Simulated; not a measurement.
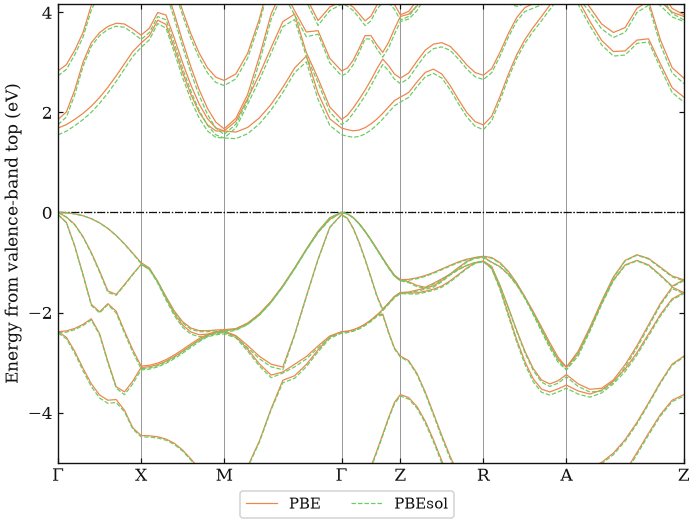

Band structures of AlGaP$_{2}$, space group P-4m2 (No. 115), 4 atoms in the cell (a = 3.865 Å, c = 5.456 Å (tetragonal axes)), by two methods on the same cell. Each is counted from its own valence-band top.

Q: What changes from one method to the other?

A: PBE gives a gap of 1.61 eV along the path and PBEsol gives a gap of 1.48 eV along the path. Over the top 3 filled bands the two differ by 0.02 eV on average.

Settings. PBE: all-electron LAPW, no spin polarisation, no spin-orbit coupling, 7×7×5 k mesh, Fermi-Dirac smearing of 0.05 eV. PBEsol: all-electron LAPW, no spin polarisation, no spin-orbit coupling, 7×7×5 k mesh, Fermi-Dirac smearing of 0.05 eV.

LDA, GGA and most meta-GGA functionals understate gaps. The cell comes from a database of computed structures, and whether it is the stable form of this composition wasn't checked.

Wall times with 4 atoms in the input: PBE band structure, 21 s; PBEsol band structure, 22 s. They ran on 2 threads of Arm Neoverse V2. The times give a sense of scale, and aren't a controlled comparison. The hosts were shared, so the times are rough. The program was a development build.
